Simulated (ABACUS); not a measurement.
Electronic-structure run, with input and output: MoSe2 (part 3 of 3)

MoSe2 (P6₃/mmc, 6 atoms in the cell); Kohn-Sham DFT of a periodic cell, PBEsol, PseudoDojo NC SR 0.4 PBEsol stringent, no spin polarisation (ABACUS 3.10.1); cutoff 1428.6 eV, 7×7×2 k-mesh, fermi-dirac of 0.05 eV. The structure derives from an entry of the Crystallography Open Database.

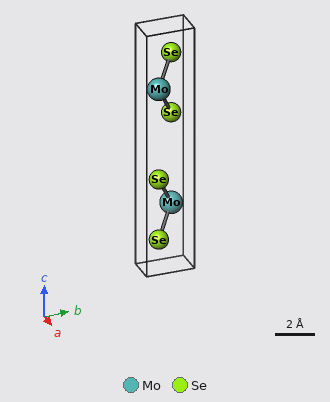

Figure 1. The structure (ball-and-stick view of the cell of the calculation, seen slightly off an axis).

### Log, continued
```
      63        14.5775    2.24154e-06
      64        15.2033    8.22813e-12
      65        15.2866    1.55385e-12
      66        15.5475    8.42149e-15
      67        15.6004    2.92157e-15
      68        16.4301    1.81448e-22
      69        16.9256    9.02047e-27
      70        17.7995    2.31536e-34
      71        19.8167    6.97547e-52
      72        20.5007    7.99309e-58
      73        21.2289    3.77412e-64
      74        21.4485    4.67487e-66
      75        21.9361    2.71905e-70
      76        22.7476    2.43084e-77
      77        22.8440    3.53577e-78
      78        23.0180    1.09066e-79
      79        23.4124    4.09212e-83
      80        23.9459    9.49846e-88
      81        24.4290        0.00000

[... levels at 10 further k points ...]

------------------------------------------------------------------------------------------
 TOTAL-FORCE (eV/Angstrom)
------------------------------------------------------------------------------------------
                       Mo1         0.0000000000         0.0000000000         0.0000000000
                       Mo2         0.0000000000         0.0000000000         0.0000000000
                       Se1         0.0000000000         0.0000000000         0.8147479949
                       Se2         0.0000000000         0.0000000000         0.8147479949
                       Se3         0.0000000000         0.0000000000        -0.8147479949
                       Se4         0.0000000000         0.0000000000        -0.8147479949
------------------------------------------------------------------------------------------

----------------------------------------------------------------
 TOTAL-STRESS (KBAR)
----------------------------------------------------------------
        14.2230590416         0.0000000000         0.0000000000
         0.0000000000        14.2230590416        -0.0000000000
         0.0000000000         0.0000000000        70.7063431303
----------------------------------------------------------------
 TOTAL-PRESSURE: 33.050820 KBAR

 --------------------------------------------
 !FINAL_ETOT_IS -40628.7349051456039888 eV
 --------------------------------------------
```

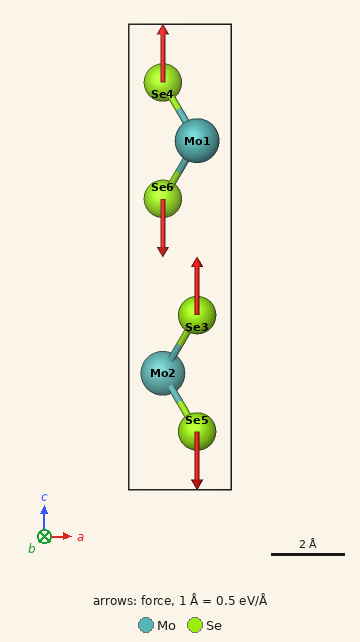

Figure 2. Forces on the atoms as red arrows (ball-and-stick view of the cell of the calculation, along the b axis; atoms are numbered from 1 in the order of the input). The largest act on all 4 Se atoms (0.81 eV/Å). The geometry is not a stationary point of this energy.

The run was set up as follows.

### The input
```
INPUT_PARAMETERS
suffix              MoSe2
calculation         scf
basis_type          pw
pseudo_dir          ./
latname             hexagonal
symmetry            1
dft_functional      pbesol
ecutwfc             105
pseudo_rcut         7
nspin               1
nbands              81
ks_solver           dav
smearing_method     fd
smearing_sigma      0.00367493
scf_thr             1e-08
scf_nmax            100
mixing_type         broyden
mixing_beta         0.7
cal_force           1
cal_stress          1
out_chg             1
out_pot             2
out_elf             1
```

### File STRU
```
ATOMIC_SPECIES
Mo 95.9500 Mo.upf
Se 78.9710 Se.upf

LATTICE_CONSTANT
6.2134194978

LATTICE_PARAMETERS
3.9233576642

ATOMIC_POSITIONS
Direct

Mo
0.0
2
0.6666666667 0.3333333333 0.7500000000 1 1 1
0.3333333333 0.6666666667 0.2500000000 1 1 1

Se
0.0
4
0.6666666667 0.3333333333 0.3750000000 1 1 1
0.3333333333 0.6666666667 0.8750000000 1 1 1
0.6666666667 0.3333333333 0.1250000000 1 1 1
0.3333333333 0.6666666667 0.6250000000 1 1 1
```

### File KPT
```
K_POINTS
0
Gamma
7 7 2 0 0 0
```

Command:
```bash
OMP_NUM_THREADS=1 mpirun -np 4 abacus > log
```

### Summary

```json
{"quantity": "outcome", "value": "converged"}
{"quantity": "space group (tolerance 0.01 Å)", "value": "P6₃/mmc (194)"}
{"quantity": "electrons treated", "value": "124"}
{"quantity": "free energy", "value": "−40628.7349 eV"}
{"quantity": "Fermi energy of the self-consistent step", "value": "13.997 eV"}
{"quantity": "gap on the k-point mesh", "value": "1.01 eV"}
{"quantity": "pressure", "value": "3.31 GPa"}
{"quantity": "largest force (length of the vector)", "value": "0.815 eV/Å"}
{"quantity": "hardware", "value": "4 threads of Intel Xeon @ 2.90GHz (Ice Lake), 32 GiB of memory available, shared host"}
{"quantity": "wall time", "value": "2 min (CPU time 8.1 min)"}
{"quantity": "peak memory", "value": "0.88 GiB"}
```
